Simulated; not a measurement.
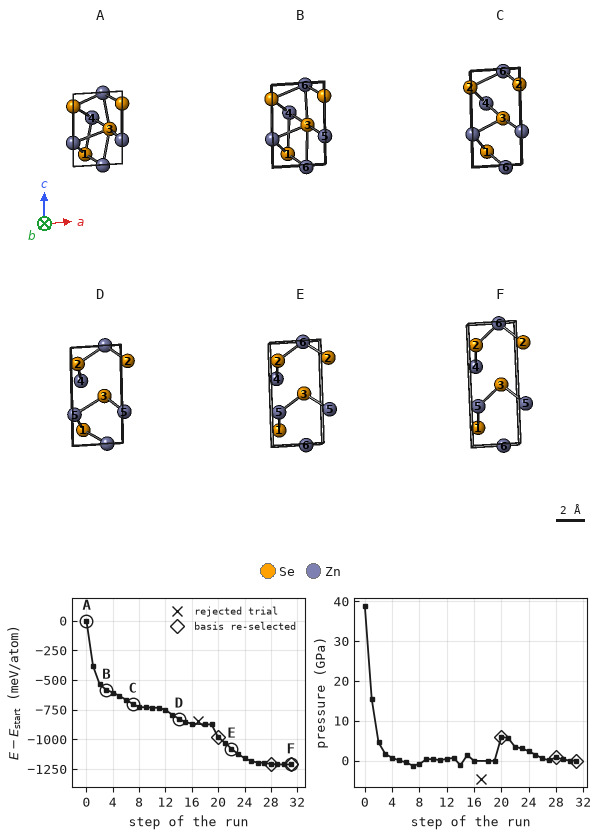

Frames of a relaxation of a crystal of ZnSe (set up in C2) (coarse preliminary run), marked on the history of the run. The picture is a ball-and-stick view of the cell of the calculation, seen along the b axis.

Case: 3 Zn put on empty site 1 of 1 host cells, relaxed.

All numbers below come from an electronic-structure code, DFT PBE+D3(BJ), scalar-relativistic, plane waves, PAW.

The input:
```yaml
crystal:
  lattice:
    - [4.0727728247, 0.0, 0.0]
    - [-2.0363864123, 3.8852804005, 0.2464780961]
    - [0.0, 0.3581556704, 5.371719415]
  atoms:
    - { symbol: Se, position: [0.2394910155, -0.0147210933, 0.1596947359] }
    - { symbol: Se, position: [-0.003541228, 0.2397691062, 0.8299790721] }
    - { symbol: Se, position: [0.7419685726, 0.7307887073, 0.4894103998] }
    - { symbol: Zn, position: [0.3815283423, -0.0147210932, 0.659694736] }
    - { symbol: Zn, position: [-0.0068474268, 0.3751940352, 0.3268474311] }
    - { symbol: Zn, position: [0.6032374448, 0.5953637784, 0.9925420408] }
basis:
  ecutwfc: 420
kpoints:
  mp_grid: { grid: [6, 6, 4] }
hamiltonian:
  xc: pbe
  dispersion: d3bj
scf:
  occupations: { method: gaussian, width: 0.1 }
output:
  forces: true
  stress: true
  eigenvalues: true
relax:
  adjacent_minimum: "off"
  f_tol: 0.0325
  max_steps: 70
  cell: { stress_tol: 0.24 }
```

Command:
```bash
dft run input.yaml --threads 2 --pin off --max-ram 5120MiB --backend cpu --events-out ev --progress --plain --runs-dir out
```

**Describe the path.**

The atom that moves furthest relative to the cell is Zn4 (0.88 Å along −a). By element the largest moves are Zn 0.88 Å, Se 0.86 Å. The drawn cell changes as follows: a 4.073 → 3.955 Å (−2.9 %), b 4.394 → 3.955 Å (−10.0 %), c 5.384 → 9.030 Å (+67.7 %), α 83.4° → 90.0°, γ 117.6° → 120.0°; the volume changes by +44.5 %. Some distances before and after: Se2–Zn5 2.707 → 4.515 Å, Se1–Zn4 2.753 → 4.515 Å, Se2–Zn5 (another image) 2.808 → 4.515 Å, Se2–Se3 2.869 → 4.560 Å. Bonds break: Se1–Zn4 (2.75 → 4.51 Å), Se2–Zn4 (2.45 → 3.74 Å), Se2–Zn5 (2.71 → 4.51 Å), Se2–Zn5 (2.81 → 4.51 Å). Among the angles between lasting bonds that change: Zn4–Se2–Zn6 61.2° → 133.1°, Se2–Zn4–Se3 69.0° → 133.1°, Se1–Zn6–Se2 73.1° → 133.1°. The space group (tolerance 0.01 Å) goes from C2 (No. 5) to P6_422 (No. 181). After 27 accepted moves (31 points after the start) the energy has fallen by 1211 meV per atom. Largest force component: 3.5 eV/Å at the start, 0.0014 eV/Å at the end. Pressure: 38.74 GPa at the start and 0.00 GPa at the end. The line search rejected the trial step at point 17 of the run, counted from 0. At 3 points the geometry stayed and the basis and grid were re-selected for the new cell (energy shift of 108 meV per atom at most each time). From step 0 to 3: Se atoms move most (0.29 Å), volume +25.3 %, energy −581 meV per atom. From step 3 to 7: Se atoms move most (0.12 Å), volume +0.8 %, energy −118 meV per atom. From step 7 to 14: Se atoms move most (0.60 Å), volume +6.7 %, energy −125 meV per atom. From step 14 to 22: Zn atoms move most (0.53 Å), volume +3.5 %, energy −253 meV per atom. From step 22 to 31: Zn atoms move most (0.06 Å), volume +3.6 %, energy −133 meV per atom.

| step | E − E(0), meV/atom | largest force component, eV/Å | pressure, GPa | volume, Å³/atom | note |
| --- | --- | --- | --- | --- | --- |
| 0 | 0.00 | 3.4809 | 38.74 | 14.107 |  |
| 1 | -380.90 | 1.6302 | 15.49 | 15.937 |  |
| 2 | -534.21 | 0.6176 | 4.54 | 17.275 |  |
| 3 | -581.50 | 0.1548 | 1.64 | 17.670 |  |
| 4 | -604.13 | 0.0892 | 0.69 | 17.893 |  |
| 5 | -632.51 | 0.1852 | 0.03 | 18.012 |  |
| 6 | -665.32 | 0.3074 | -0.44 | 17.963 |  |
| 7 | -699.27 | 0.3721 | -1.27 | 17.808 |  |
| 8 | -726.79 | 0.1790 | -0.89 | 17.236 |  |
| 9 | -728.97 | 0.1147 | 0.32 | 17.036 |  |
| 10 | -731.57 | 0.0563 | 0.38 | 17.030 |  |
| 11 | -733.21 | 0.1536 | 0.08 | 17.175 |  |
| 12 | -750.63 | 0.7464 | 0.41 | 17.628 |  |
| 13 | -790.12 | 0.8422 | 0.67 | 18.204 |  |
| 14 | -824.54 | 0.6699 | -1.19 | 19.008 |  |
| 16 | -866.47 | 0.1935 | -0.09 | 19.196 |  |
| 17 | -844.71 | 0.4760 | -4.60 | 19.945 | rejected |
| 18 | -872.41 | 0.0667 | -0.10 | 19.181 |  |
| 19 | -873.15 | 0.0161 | -0.07 | 19.145 |  |
| 20 | -981.40 | 0.0188 | 5.98 | 19.145 | same geometry, new basis |
| 21 | -1025.39 | 0.0285 | 5.65 | 19.203 |  |
| 22 | -1077.30 | 0.0247 | 3.44 | 19.682 |  |
| 23 | -1121.81 | 0.0255 | 3.04 | 19.749 |  |
| 24 | -1156.92 | 0.0220 | 2.36 | 19.869 |  |
| 25 | -1181.62 | 0.0161 | 1.47 | 20.012 |  |
| 27 | -1195.87 | 0.0018 | 0.05 | 20.197 |  |
| 28 | -1206.73 | 0.0019 | 0.81 | 20.197 | same geometry, new basis |
| 29 | -1210.10 | 0.0013 | 0.29 | 20.314 |  |
| 30 | -1210.53 | 0.0014 | 0.00 | 20.384 |  |
| 31 | -1210.62 | 0.0014 | 0.00 | 20.384 | same geometry, new basis |

The PBE+D3(BJ) cell relaxation behind this (6 atoms in its input) took 3.4 min (wall time) on 2 threads of Intel Xeon 6975P-C (Granite Rapids), with a peak memory of 0.68 GiB. The machine was shared, and the program was a development build.
